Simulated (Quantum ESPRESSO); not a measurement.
**Geometry relaxation, with input and output: Ti3Ni (part 2 of 2)**

Continued. System: Ti3Ni (Cmmm, 4 atoms in the cell). Method: Kohn-Sham DFT of a periodic cell, PBEsol, GBRV 1.5 PBEsol, spin-polarised (Quantum ESPRESSO 7.5); cutoff 612.26 eV, 3×3×3 k-mesh, fermi-dirac of 0.05 eV, collinear spins. The structure derives from a Materials Project entry.

Geometry of the input (Å; fractional positions):
```
3.9352  0.0787  0.0000
0.0787  3.9352  0.0000
0.0000  0.0000  3.9352
Ni 0.0000  0.0000  0.0000
Ti 0.5000  0.5000  0.0000
Ti 0.5000  -0.0000  0.5000
Ti -0.0000  0.5000  0.5000
```

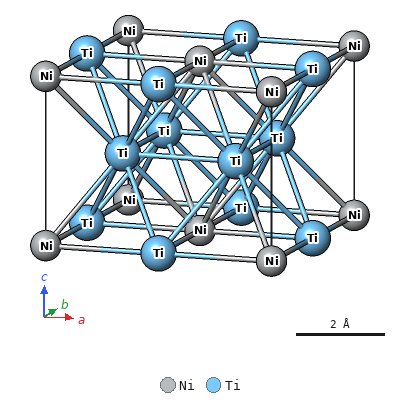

Fig. 1: The starting structure (ball-and-stick view of the cell 2 times as large as that of the calculation, set on its symmetry axes, seen slightly off an axis). An atom can appear more than once, as a periodic image.

Log, continued:
```
     total magnetization       =     0.04 Bohr mag/cell
     absolute magnetization    =     0.04 Bohr mag/cell

     iteration # 21     ecut=    45.00 Ry     beta= 0.30
     Davidson diagonalization with overlap
     ethr =  1.15E-09,  avg # of iterations =  3.1

     negative rho (up, down):  9.825E-04 9.892E-04

     total energy              =    -700.54720474 Ry
     estimated scf accuracy    <       0.00000012 Ry

     total magnetization       =    -0.01 Bohr mag/cell
     absolute magnetization    =     0.01 Bohr mag/cell

     iteration # 22     ecut=    45.00 Ry     beta= 0.30
     Davidson diagonalization with overlap
     ethr =  2.31E-10,  avg # of iterations =  2.0

     negative rho (up, down):  9.865E-04 9.862E-04

     total energy              =    -700.54720553 Ry
     estimated scf accuracy    <       0.00000004 Ry

     total magnetization       =     0.00 Bohr mag/cell
     absolute magnetization    =     0.01 Bohr mag/cell

     iteration # 23     ecut=    45.00 Ry     beta= 0.30
     Davidson diagonalization with overlap
     ethr =  7.31E-11,  avg # of iterations =  2.0

     negative rho (up, down):  9.857E-04 9.874E-04

     total energy              =    -700.54720569 Ry
     estimated scf accuracy    <       0.00000001 Ry

     total magnetization       =    -0.00 Bohr mag/cell
     absolute magnetization    =     0.00 Bohr mag/cell

     iteration # 24     ecut=    45.00 Ry     beta= 0.30
     Davidson diagonalization with overlap
     ethr =  2.65E-11,  avg # of iterations =  2.0

     negative rho (up, down):  9.868E-04 9.865E-04

     total energy              =    -700.54720570 Ry
     estimated scf accuracy    <          7.5E-09 Ry

     total magnetization       =     0.00 Bohr mag/cell
     absolute magnetization    =     0.00 Bohr mag/cell

     iteration # 25     ecut=    45.00 Ry     beta= 0.30
     Davidson diagonalization with overlap
     ethr =  1.40E-11,  avg # of iterations =  2.0

     negative rho (up, down):  9.865E-04 9.868E-04

     total energy              =    -700.54720572 Ry
     estimated scf accuracy    <          4.1E-09 Ry

     total magnetization       =    -0.00 Bohr mag/cell
     absolute magnetization    =     0.00 Bohr mag/cell

     iteration # 26     ecut=    45.00 Ry     beta= 0.30
     Davidson diagonalization with overlap
     ethr =  7.54E-12,  avg # of iterations =  2.0

     negative rho (up, down):  9.864E-04 9.869E-04

     Magnetic moment per site  (integrated on atomic sphere of radius R)
     atom   1 (R=0.286)  charge= 17.1818  magn=  0.0000
     atom   2 (R=0.286)  charge= 10.2865  magn=  0.0005
     atom   3 (R=0.286)  charge= 10.2876  magn= -0.0001
     atom   4 (R=0.286)  charge= 10.2876  magn= -0.0001

     End of self-consistent calculation

 ------ SPIN UP ------------

          k = 0.0000 0.0000 0.0000 (  2087 PWs)   bands (ev):

   -88.4835 -49.0128 -49.0077 -49.0043 -42.0321 -41.8287 -41.8191 -18.6651
   -18.6330 -18.5975 -18.2453 -18.2203 -18.1965 -17.9856 -17.9654 -17.9198
     7.7130  11.0828  11.2468  11.2542  11.8300  11.8362  11.8538  13.9082
    14.0415  14.1915  14.8156  14.8231  16.8648  16.9709  17.0872  17.3193
    17.3382  17.3820  17.7338  17.7482  18.3636  18.7548  18.7593  18.8003

          k = 0.0000 0.0000 0.3334 (  2084 PWs)   bands (ev):

   -88.4835 -49.0128 -49.0077 -49.0046 -41.9872 -41.8733 -41.8185 -18.5856
   -18.5010 -18.4876 -18.2651 -18.2602 -18.2325 -18.1453 -18.0507 -17.9575
     8.9145  11.1086  11.7454  11.9629  12.1580  12.2452  12.2983  13.5523
    13.7523  13.8883  14.1013  15.2172  15.2851  15.4263  15.8715  16.6683
    16.7256  16.8844  17.1079  17.3373  17.8198  18.7748  21.1418  21.1462

          k =-0.0067 0.3335 0.0000 (  2087 PWs)   bands (ev):

   -88.4835 -49.0130 -49.0078 -49.0042 -41.9883 -41.8652 -41.8254 -18.5467
   -18.5463 -18.4828 -18.2622 -18.2595 -18.2246 -18.1346 -18.0181 -18.0114
     8.9166  11.1098  11.7525  11.9549  12.1659  12.2716  12.2742  13.5513
    13.7401  13.9977  13.9981  15.2114  15.3564  15.3633  15.8874  16.6753
    16.7225  16.9978  16.9978  17.3354  17.7982  18.7591  21.1332  21.1440

          k =-0.0067 0.3335 0.3334 (  2097 PWs)   bands (ev):

   -88.4835 -49.0129 -49.0078 -49.0045 -41.9511 -41.8775 -41.8491 -18.5988
   -18.4700 -18.4399 -18.3491 -18.2709 -18.2322 -18.1108 -18.0792 -17.9701
     9.9405  11.8152  11.9492  12.3243  12.3494  12.3697  12.4592  13.2878
    13.3653  13.5741  14.2575  14.4409  14.6829  14.9692  16.1559  16.3246
    16.4471  16.8510  17.0984  17.3937  17.6766  18.0199  19.5586  21.0294

          k = 0.3269 0.3269 0.0000 (  2094 PWs)   bands (ev):

   -88.4835 -49.0131 -49.0080 -49.0042 -41.9586 -41.8596 -41.8595 -18.6318
   -18.4519 -18.4453 -18.3662 -18.2599 -18.2354 -18.1167 -18.0848 -17.9261
     9.8609  11.8817  11.9936  12.2573  12.3347  12.3370  12.4554  13.2634
    13.4268  13.5454  14.2639  14.3165  14.7765  15.0378  16.0372  16.2691
    16.5641  16.9329  17.1650  17.3624  17.6577  18.1417  19.7795  20.6696

          k = 0.3269 0.3269 0.3334 (  2089 PWs)   bands (ev):

   -88.4835 -49.0130 -49.0079 -49.0045 -41.9345 -41.8825 -41.8591 -18.7571
   -18.5221 -18.5118 -18.4953 -18.1384 -18.1310 -18.0588 -17.9829 -17.9337
    10.4192  11.6215  11.7506  11.7591  12.5882  12.6006  12.8316  13.6347
    13.8108  13.9436  14.3991  14.5350  14.6213  14.9258  15.0806  15.8986
    16.9648  17.1097  17.2600  17.3381  18.2088  18.5316  19.0094  19.1634

          k = 0.3402-0.3402 0.0000 (  2097 PWs)   bands (ev):

   -88.4835 -49.0131 -49.0080 -49.0042 -41.9463 -41.8829 -41.8487 -18.5605
   -18.4727 -18.4419 -18.3439 -18.2782 -18.2556 -18.1085 -18.0720 -17.9896
    10.0219  11.7553  11.8968  12.3648  12.3862  12.4000  12.4597  13.3109
    13.3333  13.5765  14.2572  14.5546  14.6006  14.8908  16.2825  16.3021
    16.3628  16.8057  17.0476  17.4053  17.7007  17.9167  19.3545  21.3964

          k = 0.3402-0.3402 0.3334 (  2115 PWs)   bands (ev):

   -88.4835 -49.0130 -49.0079 -49.0045 -41.9214 -41.8824 -41.8724 -18.7247
   -18.5156 -18.5044 -18.4916 -18.1407 -18.1136 -18.0591 -18.0011 -17.9851
    10.5226  11.6121  11.7796  11.7908  12.6137  12.6168  12.9133  13.6886
    13.7136  13.8818  14.3855  14.5142  14.6861  14.9802  15.1420  15.7335
    16.8734  16.9847  17.2095  17.2632  18.1996  18.3829  19.0585  19.1913

 ------ SPIN DOWN ----------

          k = 0.0000 0.0000 0.0000 (  2087 PWs)   bands (ev):

   -88.4835 -49.0128 -49.0077 -49.0043 -42.0320 -41.8283 -41.8192 -18.6651
   -18.6328 -18.5974 -18.2452 -18.2203 -18.1963 -17.9855 -17.9651 -17.9200
     7.7130  11.0829  11.2469  11.2541  11.8301  11.8362  11.8539  13.9085
    14.0412  14.1917  14.8155  14.8233  16.8647  16.9712  17.0871  17.3194
    17.3383  17.3820  17.7340  17.7481  18.3637  18.7551  18.7596  18.8000

          k = 0.0000 0.0000 0.3334 (  2084 PWs)   bands (ev):

   -88.4835 -49.0128 -49.0076 -49.0046 -41.9872 -41.8729 -41.8187 -18.5857
   -18.5011 -18.4874 -18.2647 -18.2599 -18.2326 -18.1450 -18.0508 -17.9577
     8.9145  11.1086  11.7456  11.9629  12.1580  12.2453  12.2984  13.5522
    13.7519  13.8884  14.1013  15.2175  15.2855  15.4266  15.8715  16.6686
    16.7260  16.8844  17.1080  17.3373  17.8198  18.7744  21.1418  21.1462

          k =-0.0067 0.3335 0.0000 (  2087 PWs)   bands (ev):

   -88.4835 -49.0130 -49.0078 -49.0042 -41.9882 -41.8653 -41.8253 -18.5466
   -18.5460 -18.4827 -18.2622 -18.2596 -18.2245 -18.1347 -18.0178 -18.0113
     8.9166  11.1099  11.7525  11.9550  12.1659  12.2716  12.2742  13.5514
    13.7404  13.9976  13.9983  15.2114  15.3563  15.3633  15.8875  16.6752
    16.7224  16.9977  16.9980  17.3355  17.7983  18.7594  21.1333  21.1440

          k =-0.0067 0.3335 0.3334 (  2097 PWs)   bands (ev):

   -88.4835 -49.0129 -49.0078 -49.0045 -41.9510 -41.8773 -41.8492 -18.5986
   -18.4698 -18.4399 -18.3492 -18.2708 -18.2323 -18.1108 -18.0790 -17.9699
     9.9405  11.8152  11.9492  12.3244  12.3494  12.3697  12.4592  13.2878
    13.3654  13.5741  14.2577  14.4411  14.6831  14.9691  16.1560  16.3246
    16.4472  16.8510  17.0986  17.3937  17.6767  18.0198  19.5589  21.0295

          k = 0.3269 0.3269 0.0000 (  2094 PWs)   bands (ev):

   -88.4835 -49.0130 -49.0080 -49.0042 -41.9585 -41.8597 -41.8592 -18.6320
   -18.4517 -18.4454 -18.3658 -18.2600 -18.2350 -18.1164 -18.0849 -17.9262
     9.8610  11.8817  11.9937  12.2573  12.3348  12.3370  12.4554  13.2636
    13.4268  13.5456  14.2639  14.3163  14.7764  15.0382  16.0372  16.2696
    16.5643  16.9331  17.1648  17.3625  17.6579  18.1420  19.7793  20.6696

          k = 0.3269 0.3269 0.3334 (  2089 PWs)   bands (ev):

   -88.4835 -49.0130 -49.0079 -49.0045 -41.9344 -41.8822 -41.8592 -18.7570
   -18.5221 -18.5115 -18.4953 -18.1386 -18.1307 -18.0587 -17.9826 -17.9338
    10.4192  11.6215  11.7507  11.7592  12.5883  12.6006  12.8316  13.6347
    13.8108  13.9437  14.3990  14.5351  14.6215  14.9259  15.0808  15.8987
    16.9650  17.1096  17.2602  17.3380  18.2089  18.5317  19.0095  19.1634

          k = 0.3402-0.3402 0.0000 (  2097 PWs)   bands (ev):

   -88.4835 -49.0131 -49.0079 -49.0042 -41.9460 -41.8831 -41.8485 -18.5605
   -18.4729 -18.4417 -18.3434 -18.2783 -18.2552 -18.1083 -18.0722 -17.9897
    10.0220  11.7554  11.8969  12.3648  12.3863  12.4000  12.4597  13.3109
    13.3335  13.5766  14.2572  14.5545  14.6004  14.8912  16.2825  16.3021
    16.3631  16.8061  17.0474  17.4054  17.7010  17.9169  19.3543  21.3965

          k = 0.3402-0.3402 0.3334 (  2115 PWs)   bands (ev):

   -88.4835 -49.0130 -49.0079 -49.0045 -41.9211 -41.8825 -41.8722 -18.7245
   -18.5153 -18.5042 -18.4918 -18.1405 -18.1137 -18.0591 -18.0011 -17.9848
    10.5227  11.6122  11.7796  11.7908  12.6138  12.6167  12.9133  13.6887
    13.7136  13.8819  14.3856  14.5144  14.6861  14.9803  15.1420  15.7337
    16.8734  16.9849  17.2094  17.2634  18.1996  18.3830  19.0586  19.1915

     the Fermi energy is    14.4039 ev

!    total energy              =    -700.54720573 Ry
     estimated scf accuracy    <          8.0E-10 Ry
     smearing contrib. (-TS)   =      -0.00472766 Ry
     internal energy E=F+TS    =    -700.54247807 Ry

     The total energy is F=E-TS. E is the sum of the following terms:
     one-electron contribution =    -353.83912874 Ry
     hartree contribution      =     199.72811939 Ry
     xc contribution           =     -88.79628137 Ry
     ewald contribution        =    -457.63518735 Ry

     total magnetization       =     0.00 Bohr mag/cell
     absolute magnetization    =     0.00 Bohr mag/cell

     convergence has been achieved in  26 iterations

     negative rho (up, down):  9.864E-04 9.869E-04

     Forces acting on atoms (cartesian axes, Ry/au):

     atom    1 type  1   force =     0.00000000    0.00000000    0.00000000
     atom    2 type  2   force =     0.00000000    0.00000000    0.00000000
     atom    3 type  2   force =     0.00000000    0.00000000    0.00000000
     atom    4 type  2   force =     0.00000000    0.00000000    0.00000000

     Total force =     0.000000     Total SCF correction =     0.000000

     Computing stress (Cartesian axis) and pressure

     negative rho (up, down):  9.864E-04 9.869E-04
          total   stress  (Ry/bohr**3)                   (kbar)     P=      -45.51
  -0.00029549   0.00002912   0.00000000          -43.47        4.28        0.00
   0.00002912  -0.00029549   0.00000000            4.28      -43.47        0.00
   0.00000000   0.00000000  -0.00033714            0.00        0.00      -49.60

     BFGS Geometry Optimization
     Energy error            =      0.0E+00 Ry
     Gradient error          =      0.0E+00 Ry/Bohr

     bfgs converged in   1 scf cycles and   0 bfgs steps
     (criteria: energy <  1.0E-05 Ry, force <  4.0E-04 Ry/Bohr)

     End of BFGS Geometry Optimization

     Final energy             =    -700.5472057266 Ry
Begin final coordinates

ATOMIC_POSITIONS (bohr)
Ni               0.0000000000        0.0000000000        0.0000000000
Ti               3.7925655313        3.7925655313        0.0000000000
Ti               3.7182015012        0.0743640300        3.7182015012
Ti               0.0743640300        3.7182015012        3.7182015012
End final coordinates

=------------------------------------------------------------------------------=
   JOB DONE.
=------------------------------------------------------------------------------=
```

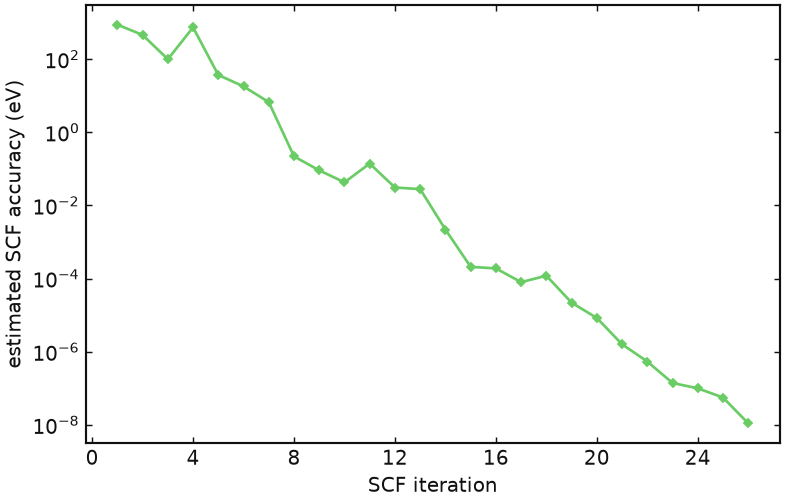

Fig. 2: Convergence of the self-consistent field: estimated SCF accuracy against the iteration. The field takes 26 iterations in all.

Results in brief:

| quantity | value |
| --- | --- |
| outcome | converged |
| space group (tolerance 0.01 Å) | Cmmm (65) |
| electrons treated | 54 |
| free energy | −9531.4303 eV |
| Fermi energy | 14.404 eV |
| gap on the k-point mesh | none (metallic) |
| net moment of the cell | 0.00 μB |
| integrated absolute moment | 0.00 μB |
| pressure | −4.55 GPa |
| final volume | 60.91 Å³ |
| largest force (length of the vector) | under 0.001 eV/Å |
| hardware | 2 threads of Intel Xeon @ 2.70GHz, 189 GiB of memory available, shared host |
| wall time | 41 s (CPU time 82 s) |
| peak memory | 0.32 GiB |

Notes:

Notes on the run: negative rho. Points of doubt noted for this run: coarse mesh. The k-point mesh may be coarse for a cell of this size, so the results may not be converged.
